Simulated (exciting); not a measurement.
# NaH (Pm-3m) in exciting: a series of runs

One crystal, NaH, is run at these levels: PBE, PBEsol; tasks: single point.

Everything below comes from runs of exciting sodium. Logs are shortened: lines on timing, memory, paths and dates and some standing lists are left out, and cuts for length are marked.

### 1 The structure

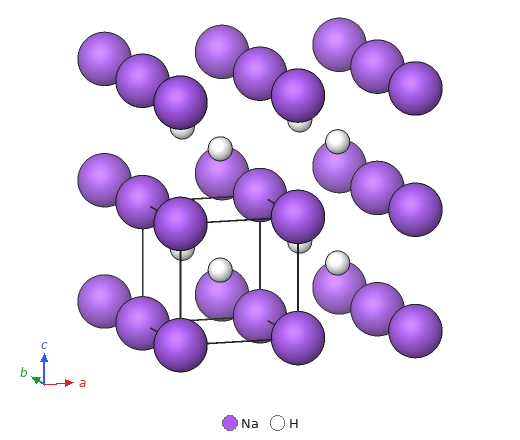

The structure, seen slightly off an axis (sodium purple, hydrogen white).

The cell comes from a database or a generator and needn't be the stable form of this composition.

### 2 Single point, PBE

input.xml

```xml
<input>
  <title>NaH</title>
  <structure speciespath="./" tshift="false">
    <crystal scale="1">
      <basevect>5.584375024309 0.000000000000 0.000000000000</basevect>
      <basevect>0.000000000000 5.584375024309 0.000000000000</basevect>
      <basevect>0.000000000000 0.000000000000 5.584375024309</basevect>
    </crystal>
    <species speciesfile="Na.xml" rmt="2">
      <atom coord="0.000000000000 0.000000000000 0.000000000000"/>
    </species>
    <species speciesfile="H.xml" rmt="1.1">
      <atom coord="0.500000000000 0.500000000000 0.500000000000"/>
    </species>
  </structure>
  <groundstate do="fromscratch" ngridk="9 9 9" rgkmax="5" gmaxvr="14" lmaxapw="10" lmaxmat="10" lmaxvr="8" xctype="GGA_PBE" stype="Gaussian" swidth="0.00073499" nempty="10" ValenceRelativity="zora" epsengy="1e-05" epspot="1e-05" maxscl="60" tforce="true" outputlevel="normal"/>
</input>
```

Potentials or basis: all-electron LAPW+lo, shipped species files, valence relativity zora.

Command:

```
OMP_NUM_THREADS=1 exciting_smp
```

INFO.OUT:

```text
================================================================================
EXCITING SODIUM started
[... 10 lines left out ...]

 Lattice vectors (cartesian) :
      5.5843750243      0.0000000000      0.0000000000
      0.0000000000      5.5843750243      0.0000000000
      0.0000000000      0.0000000000      5.5843750243

 Reciprocal lattice vectors (cartesian) :
      1.1251367037      0.0000000000      0.0000000000
      0.0000000000      1.1251367037      0.0000000000
      0.0000000000      0.0000000000      1.1251367037

 Unit cell volume                           :     174.1501000220
 Brillouin zone volume                      :       1.4243472350

 Species :    1 (Na)
     parameters loaded from                 :    Na.xml
     name                                   :    sodium
     nuclear charge                         :     -11.00000000
     electronic charge                      :      11.00000000
     atomic mass                            :   41907.78700000
     muffin-tin radius                      :       2.00000000
     # of radial points in muffin-tin       :     300

     atomic positions (lattice) :
       1 :   0.00000000  0.00000000  0.00000000

 Species :    2 (H)
     parameters loaded from                 :    H.xml
     name                                   :    hydrogen
     nuclear charge                         :      -1.00000000
     electronic charge                      :       1.00000000
     atomic mass                            :    1837.36222000
     muffin-tin radius                      :       1.10000000
     # of radial points in muffin-tin       :     200

     atomic positions (lattice) :
       1 :   0.50000000  0.50000000  0.50000000

 Total number of atoms per unit cell        :       2

 Spin treatment                             :    spin-unpolarised

 Number of Bravais lattice symmetries       :      48
 Number of crystal symmetries               :      48

 k-point grid                               :       9    9    9
 Total number of k-points                   :      35
 k-point set is reduced with crystal symmetries

 R^MT_min * |G+k|_max (rgkmax)              :       5.00000000
 Species with R^MT_min                      :       2 (H)
 Maximum |G+k| for APW functions            :       4.54545455
 Maximum |G| for potential and density      :      14.00000000

 G-vector grid sizes                        :      25    25    25
 Total number of G-vectors                  :    8121

 Maximum angular momentum used for
     APW functions                          :      10
     computing H and O matrix elements      :      10
     potential and density                  :       8
     inner part of muffin-tin               :       2

 Total nuclear charge                       :     -12.00000000
 Total electronic charge                    :      12.00000000
 Total core charge                          :       2.00000000
 Total valence charge                       :      10.00000000

 Number of empty states                     :      10
 Total number of valence states             :      16

 Maximum Hamiltonian size                   :     297
 Maximum number of plane-waves              :     288
 Total number of local-orbitals             :       9

 Exchange-correlation type                  :      20
     Perdew-Burke-Ernzerhof, Phys. Rev. Lett. 77, 3865 (1996)
     Generalised gradient approximation (GGA)

 Smearing scheme                            :    Gaussian
 Smearing width                             :       0.00073499

 Using multisecant Broyden potential mixing
[... 16 lines left out ...]
+ SCF iteration number :    1                                                  +
++++++++++++++++++++++++++++++++++++++++++++++++++++++++++++++++++++++++++++++++
 Total energy                               :      -162.54802388
 _______________________________________________________________
 Fermi energy                               :         0.03442806
 Kinetic energy                             :       163.53087896
 Coulomb energy                             :      -311.31977750
 Exchange energy                            :       -14.34517407
 Correlation energy                         :        -0.41395128

 DOS at Fermi energy (states/Ha/cell)       :         0.00000000

 Electron charges :
     core                                   :         2.00000000
     core leakage                           :         0.00000000
     valence                                :        10.00000000
     interstitial                           :         1.48780789
     charge in muffin-tin spheres :
                  atom     1    Na          :         9.91553910
                  atom     2     H          :         0.59665301
     total charge in muffin-tins            :        10.51219211
     total charge                           :        12.00000000

 Estimated fundamental gap                  :         0.11272625
        valence-band maximum at   35      0.4444  0.4444  0.4444
     conduction-band minimum at    5      0.4444  0.0000  0.0000

++++++++++++++++++++++++++++++++++++++++++++++++++++++++++++++++++++++++++++++++
+ SCF iteration number :    2                                                  +
++++++++++++++++++++++++++++++++++++++++++++++++++++++++++++++++++++++++++++++++
 Total energy                               :      -162.77787572
 _______________________________________________________________
 Fermi energy                               :         0.04984941
 Kinetic energy                             :       163.36473992
 Coulomb energy                             :      -311.38571030
 Exchange energy                            :       -14.34140982
 Correlation energy                         :        -0.41549551

 DOS at Fermi energy (states/Ha/cell)       :         0.00000000

 Electron charges :
     core                                   :         2.00000000
     core leakage                           :         0.00000000
     valence                                :        10.00000000
     interstitial                           :         1.51204678
     charge in muffin-tin spheres :
                  atom     1    Na          :         9.92590924
                  atom     2     H          :         0.56204398
     total charge in muffin-tins            :        10.48795322
     total charge                           :        12.00000000
[... 439 lines left out ...]
++++++++++++++++++++++++++++++++++++++++++++++++++++++++++++++++++++++++++++++++
+ SCF iteration number :   16                                                  +
++++++++++++++++++++++++++++++++++++++++++++++++++++++++++++++++++++++++++++++++
 Total energy                               :      -163.02215334
 _______________________________________________________________
 Fermi energy                               :         0.07698496
 Kinetic energy                             :       163.09116332
 Coulomb energy                             :      -311.37089368
 Exchange energy                            :       -14.32415526
 Correlation energy                         :        -0.41826772

 DOS at Fermi energy (states/Ha/cell)       :         0.00000000

 Electron charges :
     core                                   :         2.00000000
     core leakage                           :         0.00000000
     valence                                :        10.00000000
     interstitial                           :         1.55455349
     charge in muffin-tin spheres :
                  atom     1    Na          :         9.94386441
                  atom     2     H          :         0.50158210
     total charge in muffin-tins            :        10.44544651
     total charge                           :        12.00000000

 Estimated fundamental gap                  :         0.05571572
        valence-band maximum at   35      0.4444  0.4444  0.4444
     conduction-band minimum at    5      0.4444  0.0000  0.0000

 RMS change in effective potential (target) :  0.927207E-06  ( 0.100000E-04)
 Absolute change in total energy   (target) :  0.226679E-05  ( 0.100000E-04)
 Charge distance                   (target) :  0.228892E-07  ( 0.100000E-04)
 Abs. change in max-nonIBS-force   (target) :   0.00000      ( 0.500000E-04)

++++++++++++++++++++++++++++++++++++++++++++++++++++++++++++++++++++++++++++++++
| Convergency criteria checked for the last 2 iterations                       +
| Convergence targets achieved. Performing final SCF iteration                 +
++++++++++++++++++++++++++++++++++++++++++++++++++++++++++++++++++++++++++++++++
 Total energy                               :      -163.02215362
 _______________________________________________________________
 Fermi energy                               :         0.07698496
 Kinetic energy                             :       163.09116332
 Coulomb energy                             :      -311.37089394
 Exchange energy                            :       -14.32415529
 Correlation energy                         :        -0.41826772

 DOS at Fermi energy (states/Ha/cell)       :         0.00000000

 Electron charges :
     core                                   :         2.00000000
     core leakage                           :         0.00000000
     valence                                :        10.00000000
     interstitial                           :         1.55455349
     charge in muffin-tin spheres :
                  atom     1    Na          :         9.94386441
                  atom     2     H          :         0.50158210
     total charge in muffin-tins            :        10.44544651
     total charge                           :        12.00000000

 Estimated fundamental gap                  :         0.05571572
        valence-band maximum at   35      0.4444  0.4444  0.4444
     conduction-band minimum at    5      0.4444  0.0000  0.0000

++++++++++++++++++++++++++++++++++++++++++++++++++++++++++++++++++++++++++++++++
+ Self-consistent loop stopped                                                 +
++++++++++++++++++++++++++++++++++++++++++++++++++++++++++++++++++++++++++++++++
 STATE.OUT is written

--------------------------------------------------------------------------------
- Writing atomic positions and forces                                          -
--------------------------------------------------------------------------------

 Atomic positions (lattice) :
 atom     1  Na  :     0.00000000    0.00000000    0.00000000
 atom     2   H  :     0.50000000    0.50000000    0.50000000

 Total atomic forces including IBS (cartesian) :
 atom     1  Na  :     0.00000000    0.00000000    0.00000000
 atom     2   H  :    -0.00000000   -0.00000000   -0.00000000

 Atomic force components including IBS (cartesian) :
 atom     1  Na  :     0.00000000   -0.00000000   -0.00000000   HF force
                 :    -0.00000000    0.00000000    0.00000000   core correction
                 :    -0.00000000    0.00000000    0.00000000   IBS correction
 atom     2   H  :    -0.00000000    0.00000000    0.00000000   HF force
                 :     0.00000000    0.00000000    0.00000000   core correction
                 :     0.00000000   -0.00000000   -0.00000000   IBS correction

********************************************************************************
* Groundstate module stopped                                                   *
********************************************************************************

--------------------------------------------------------------------------------
- CAUTION! Warnings have been written in file WARNING.OUT !                    -
--------------------------------------------------------------------------------
================================================================================
| EXCITING SODIUM stopped                                                      =
================================================================================
```

It took 49 s on 1 thread of Arm Neoverse V2, shared host; peak memory 0.12 GiB.

What came out:

- Free energy: -4436.0588 eV
- Band gap on the k mesh: 1.52 eV, indirect (least direct gap 4.82 eV)
- All electrons inside the program's atomic spheres: Na 9.94; H 0.50 (radii Na 2.0, H 1.1 bohr)

Caveat: an odd mesh through Γ misses points on the zone boundary, where band edges often lie.

### 3 Single point, PBEsol

input.xml: that of step 2 with these lines changed.

```diff
@@ -15,3 +15,3 @@
   </structure>
-  <groundstate do="fromscratch" ngridk="9 9 9" rgkmax="5" gmaxvr="14" lmaxapw="10" lmaxmat="10" lmaxvr="8" xctype="GGA_PBE" stype="Gaussian" swidth="0.00073499" nempty="10" ValenceRelativity="zora" epsengy="1e-05" epspot="1e-05" maxscl="60" tforce="true" outputlevel="normal"/>
+  <groundstate do="fromscratch" ngridk="9 9 9" rgkmax="5" gmaxvr="14" lmaxapw="10" lmaxmat="10" lmaxvr="8" xctype="GGA_PBE_SOL" stype="Gaussian" swidth="0.00183747" nempty="10" ValenceRelativity="zora" epsengy="1e-05" epspot="1e-05" maxscl="60" tforce="true" outputlevel="normal"/>
 </input>
```

Potentials or basis: all-electron LAPW+lo, shipped species files, valence relativity zora.

Command:

```
OMP_NUM_THREADS=1 exciting_smp
```

INFO.OUT:

```text
================================================================================
EXCITING SODIUM started
[... 10 lines left out ...]

 Lattice vectors (cartesian) :
      5.5843750243      0.0000000000      0.0000000000
      0.0000000000      5.5843750243      0.0000000000
      0.0000000000      0.0000000000      5.5843750243

 Reciprocal lattice vectors (cartesian) :
      1.1251367037      0.0000000000      0.0000000000
      0.0000000000      1.1251367037      0.0000000000
      0.0000000000      0.0000000000      1.1251367037

 Unit cell volume                           :     174.1501000220
 Brillouin zone volume                      :       1.4243472350

 Species :    1 (Na)
     parameters loaded from                 :    Na.xml
     name                                   :    sodium
     nuclear charge                         :     -11.00000000
     electronic charge                      :      11.00000000
     atomic mass                            :   41907.78700000
     muffin-tin radius                      :       2.00000000
     # of radial points in muffin-tin       :     300

     atomic positions (lattice) :
       1 :   0.00000000  0.00000000  0.00000000

 Species :    2 (H)
     parameters loaded from                 :    H.xml
     name                                   :    hydrogen
     nuclear charge                         :      -1.00000000
     electronic charge                      :       1.00000000
     atomic mass                            :    1837.36222000
     muffin-tin radius                      :       1.10000000
     # of radial points in muffin-tin       :     200

     atomic positions (lattice) :
       1 :   0.50000000  0.50000000  0.50000000

 Total number of atoms per unit cell        :       2
[... 63 lines left out ...]
 _______________________________________________________________
 Fermi energy                               :         0.03598245
 Kinetic energy                             :       163.07471904
 Coulomb energy                             :      -310.75622087
 Exchange energy                            :       -13.83603179
 Correlation energy                         :        -0.48790845
[... 508 lines left out ...]
 RMS change in effective potential (target) :  0.918627E-06  ( 0.100000E-04)
 Absolute change in total energy   (target) :  0.236461E-06  ( 0.100000E-04)
 Charge distance                   (target) :  0.998037E-08  ( 0.100000E-04)
 Abs. change in max-nonIBS-force   (target) :   0.00000      ( 0.500000E-04)

++++++++++++++++++++++++++++++++++++++++++++++++++++++++++++++++++++++++++++++++
| Convergency criteria checked for the last 2 iterations                       +
| Convergence targets achieved. Performing final SCF iteration                 +
++++++++++++++++++++++++++++++++++++++++++++++++++++++++++++++++++++++++++++++++
 Total energy                               :      -162.62739645
 _______________________________________________________________
 Fermi energy                               :         0.07477942
 Kinetic energy                             :       162.62063668
 Coulomb energy                             :      -310.92446317
 Exchange energy                            :       -13.83184995
 Correlation energy                         :        -0.49172001
[... 14 lines left out ...]
 Estimated fundamental gap                  :         0.04748531
        valence-band maximum at   35      0.4444  0.4444  0.4444
     conduction-band minimum at    5      0.4444  0.0000  0.0000

++++++++++++++++++++++++++++++++++++++++++++++++++++++++++++++++++++++++++++++++
+ Self-consistent loop stopped                                                 +
++++++++++++++++++++++++++++++++++++++++++++++++++++++++++++++++++++++++++++++++
 STATE.OUT is written

--------------------------------------------------------------------------------
- Writing atomic positions and forces                                          -
--------------------------------------------------------------------------------

 Atomic positions (lattice) :
 atom     1  Na  :     0.00000000    0.00000000    0.00000000
 atom     2   H  :     0.50000000    0.50000000    0.50000000

 Total atomic forces including IBS (cartesian) :
 atom     1  Na  :    -0.00000000   -0.00000000   -0.00000000
 atom     2   H  :     0.00000000    0.00000000    0.00000000

 Atomic force components including IBS (cartesian) :
 atom     1  Na  :     0.00000000   -0.00000000    0.00000000   HF force
                 :     0.00000000    0.00000000   -0.00000000   core correction
                 :     0.00000000    0.00000000    0.00000000   IBS correction
 atom     2   H  :    -0.00000000    0.00000000   -0.00000000   HF force
                 :     0.00000000    0.00000000    0.00000000   core correction
                 :    -0.00000000    0.00000000    0.00000000   IBS correction

********************************************************************************
* Groundstate module stopped                                                   *
********************************************************************************

--------------------------------------------------------------------------------
- CAUTION! Warnings have been written in file WARNING.OUT !                    -
--------------------------------------------------------------------------------
================================================================================
| EXCITING SODIUM stopped                                                      =
================================================================================
```

WARNINGS.OUT:

```text
Inversion symmetry is present. Consider using input%groundstate%solver%type = "inversionsymmetry"
```

Run time: 49 s. Hardware: 1 thread of Arm Neoverse V2, shared host; peak memory 0.12 GiB.

What came out:

| Item | Value |
| --- | --- |
| Free energy | -4425.3169 eV |
| Band gap on the k mesh | 1.29 eV, indirect (least direct gap 4.70 eV) |
| All electrons inside the program's atomic spheres | Na 9.94; H 0.49 (radii Na 2.0, H 1.1 bohr) |

Caveat: an odd mesh through Γ misses points on the zone boundary, where band edges often lie.
